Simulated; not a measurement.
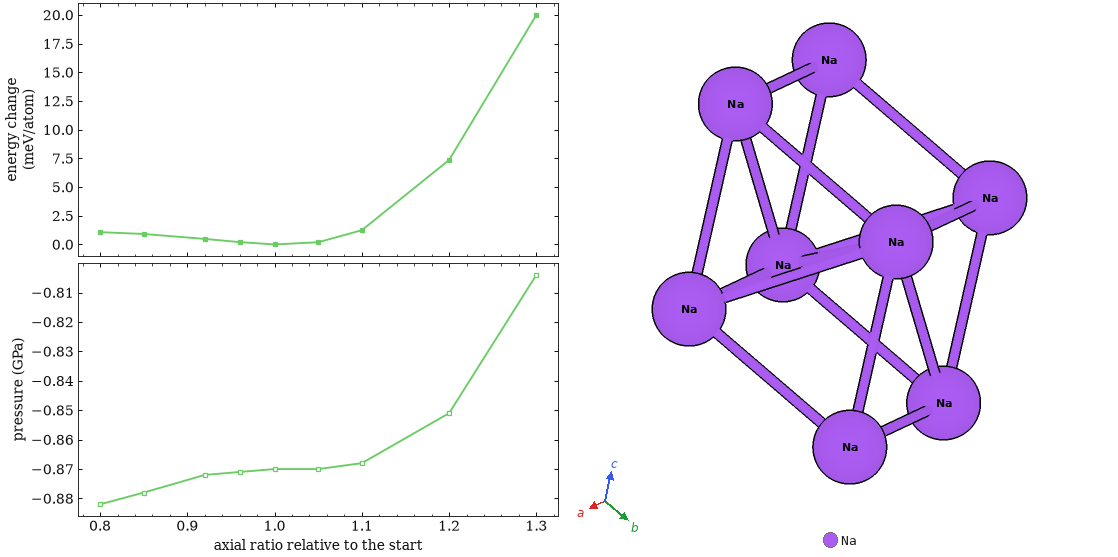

The figure shows the energy change and pressure against relative axial ratio for Na, space group I4/mmm (No. 139). The cell is drawn beside the plot.

Starting cell:
```
CELL_PARAMETERS angstrom
-1.88829 1.88829 2.63728
1.88829 -1.88829 2.63728
1.88829 1.88829 -2.63728
ATOMIC_POSITIONS crystal
Na 0.00000 0.00000 0.00000
```

Method: deformation of a crystal at fixed volume, lengths along the axis scaled against those across it, fractional coordinates fixed, by plane-wave density functional theory with PAW datasets, free energies less that of the undisturbed cell, pressure positive in compression; scalar-relativistic. Level: LDA, no spin polarisation.

| setting | value |
| --- | --- |
| wave cutoff | 420 eV |
| k mesh | 20×20×20 |
| occupations | Gaussian |
| smearing width | 0.15 eV |
| k shift | (0, 0, 0) (mesh steps) |
| start | as given |
| path | tetragonal |
| axis direction | (0, 0, 1) (Cartesian unit vector) |

At which relative axial ratio is the energy change least?

The lowest computed point is at relative axial ratio 1.00 (0.00 meV/atom).

How does the pressure vary with relative axial ratio?

It rises from −0.882 GPa at relative axial ratio 0.80 to −0.804 GPa at 1.30.

Note: reference crystal is not relaxed; the atomic fractions, and in a volume scan the shape, are frozen while scaling, which makes layered, chain and framework solids too stiff.

Time and hardware: 9 of the runs behind this (LDA single point) took 5.4 to 9.1 s of wall time each (median 6.7 s), on one thread (processor not recorded). Launch command: `dft run input.yaml --threads 1 --pin off --max-ram 1228MiB --backend cpu --events-out ev --progress --plain --runs-dir out`. The program was a development build.
